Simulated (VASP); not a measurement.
## A series of single points on Bi

System: Bi (C2/m, 2 atoms in the cell).
Method: Kohn-Sham DFT of a periodic cell, PBEsol, VASP PAW PBE potentials, recommended, no spin polarisation (VASP 6.6.1).

The 7 runs differ only in the geometry, by an even scaling of the cell at fixed fractional positions. The structure derives from a Materials Project entry.

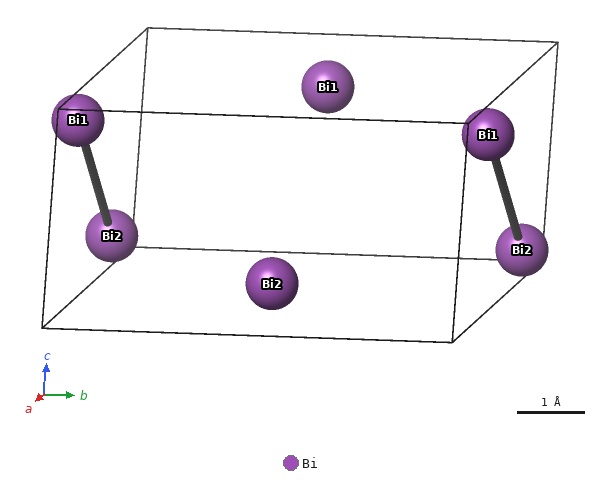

Figure 1. The structure of run 4 (ball-and-stick view of the cell 2 times as large as that of the calculation, set on its symmetry axes, seen slightly off an axis; atoms are numbered from 1 in the order of the input).

### INCAR of run 4
```
  PREC = Accurate
  ENCUT = 520
  EDIFF = 1E-7
  ISMEAR = -1
  SIGMA = 0.05
  LREAL = False
  LASPH = True
  NELM = 60
  ALGO = Normal
  ISIF = 2
  LWAVE = False
  LCHARG = True
  GGA = PS
  LELF = True
  LVHAR = True
  NBANDS = 22
```

### KPOINTS of run 4
```
Automatic mesh
0
Gamma
  6 6 9
```

### POSCAR of run 4
```
Bi
1.0
    3.4885980000     -3.1325780000      0.0000000000
    3.4885980000      3.1325780000      0.0000000000
   -1.2602350000      0.0000000000      3.1135500000
Bi
2
Direct
    0.7530610000      0.7530610000      0.8573820000
    0.2469390000      0.2469390000      0.1426180000
```

Command:
```bash
cat potpaw_PBE.64/Bi_d/POTCAR > POTCAR
mpirun -np 1 vasp_std > vasp.out
```

Lattice vectors (Å) and fractional positions of run 4:
```
   3.488598   -3.132578    0.000000
   3.488598    3.132578    0.000000
  -1.260235    0.000000    3.113550
Bi  0.753061  0.753061  0.857382
Bi  0.246939  0.246939  0.142618
```

Run 5 has the same physical settings and fractional positions; its lattice vectors (Å) are:
```
   3.511702   -3.153324    0.000000
   3.511702    3.153324    0.000000
  -1.268581    0.000000    3.134170
```

### Results, with one run withheld

```tsv
run	volume per atom (Å³)	free energy per atom, from the lowest run given (meV)	pressure (GPa)
1	31.984	0.47	0.62
2	32.665	0.00	−0.56
3	33.345	4.26	−1.60
4	34.026	12.71	−2.53
5	34.706	?	?
6	35.387	40.37	−4.08
7	36.067	58.78	−4.73
```

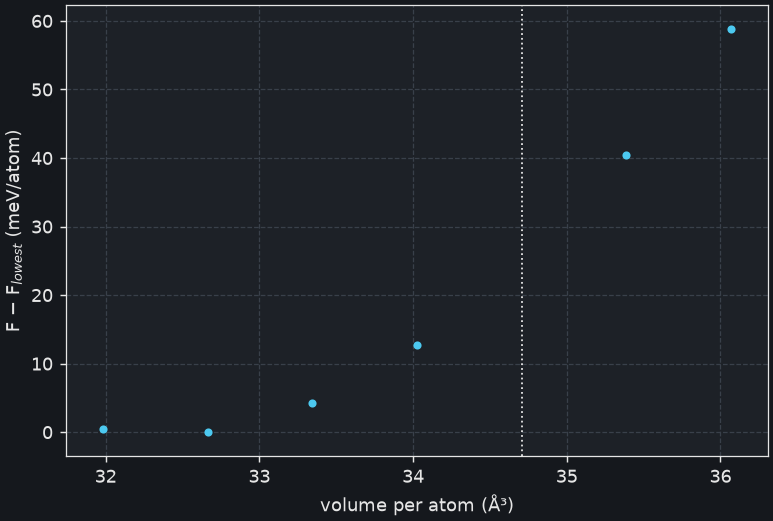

Figure 2. Free energy per atom of the runs given; the dotted line marks run 5.

What should run 5 give?

A cubic polynomial in V^(−2/3) (the Birch–Murnaghan form), fitted to the 6 runs given, misses them by under 0.01 meV per atom. With x = V^(−2/3) − 0.09554 Å⁻², it reads F = 10.327 − 7407 x + 1.2652e+06 x² + 4.237e+06 x³ (meV per atom). At run 5 it gives 24.88 meV per atom, and the run itself gives 24.88. The slope of the fit gives a pressure −dF/dV of −3.27 GPa there, and the run prints −3.35 GPa. The two needn't agree exactly: the fit is approximate, and the printed stress carries an error of its own. The fit has its minimum at 32.385 Å³ per atom, where V d²F/dV² gives 55.5 GPa. Cell shape and fractional positions are held, so this is the stiffness under even scaling; the relaxed bulk modulus wasn't computed.

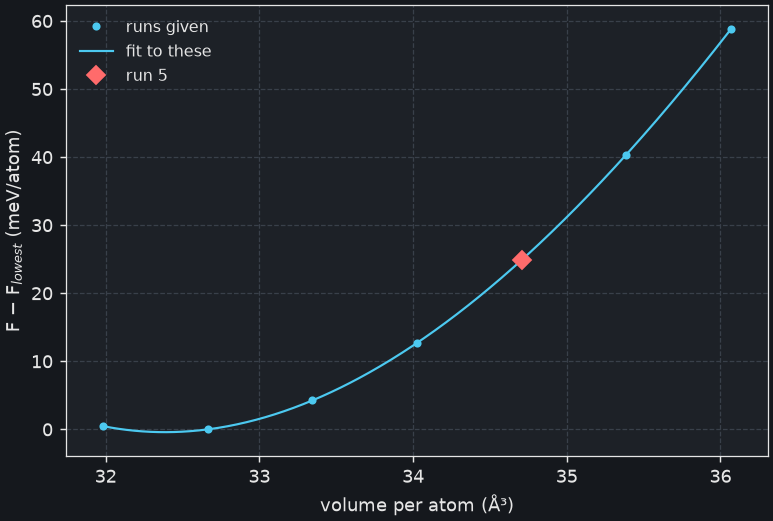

Figure 3. The fit and the withheld run.

### OSZICAR and lines of OUTCAR (run 5)
```
N       E                     dE             d eps       ncg     rms          rms(c)
DAV:   1     0.300570619173E+03    0.30057E+03   -0.16270E+04  4274   0.164E+03
DAV:   2     0.165309793868E+02   -0.28404E+03   -0.27704E+03  4328   0.433E+02
DAV:   3    -0.767073710851E+01   -0.24202E+02   -0.23914E+02  5156   0.140E+02
DAV:   4    -0.849234332114E+01   -0.82161E+00   -0.82118E+00  5160   0.282E+01
DAV:   5    -0.852750479511E+01   -0.35161E-01   -0.35160E-01  6126   0.531E+00    0.783E-01
DAV:   6    -0.851812122947E+01    0.93836E-02   -0.24727E-02  5412   0.174E+00    0.458E-01
DAV:   7    -0.851613176674E+01    0.19895E-02   -0.12700E-02  5434   0.127E+00    0.125E-01
DAV:   8    -0.851611399601E+01    0.17771E-04   -0.11433E-03  5038   0.431E-01    0.118E-02
DAV:   9    -0.851611701201E+01   -0.30160E-05   -0.43494E-05  6298   0.592E-02    0.609E-03
DAV:  10    -0.851611587757E+01    0.11344E-05   -0.19827E-06  5774   0.132E-02    0.714E-04
DAV:  11    -0.851611593895E+01   -0.61379E-07   -0.25649E-07  4312   0.565E-03
   1 F= -.85161159E+01 E0= -.85119164E+01  d E =-.839903E-02
[... from OUTCAR:]
  free energy    TOTEN  =        -8.51611594 eV
  energy without entropy =       -8.50771691  energy(sigma->0) =       -8.51191642
 E-fermi :   6.3513     XC(G=0):  -9.8483     alpha+bet :-11.2563
  free  energy   TOTEN  =        -8.5161159389 eV
  energy  without entropy=       -8.5077169061  energy(sigma->0) =       -8.51191642
```

Notes: Spin–orbit coupling is left out, which matters for Bi.

Wall time of the runs with 2 atoms in the input: PBEsol single point, 36 s; PBEsol equation of state (6 runs), 30 to 42 s each. They ran on one MPI rank of Intel Xeon 6975P-C (Granite Rapids). Each time covers all that its run computed. The hosts were shared with other jobs, which can slow a run.
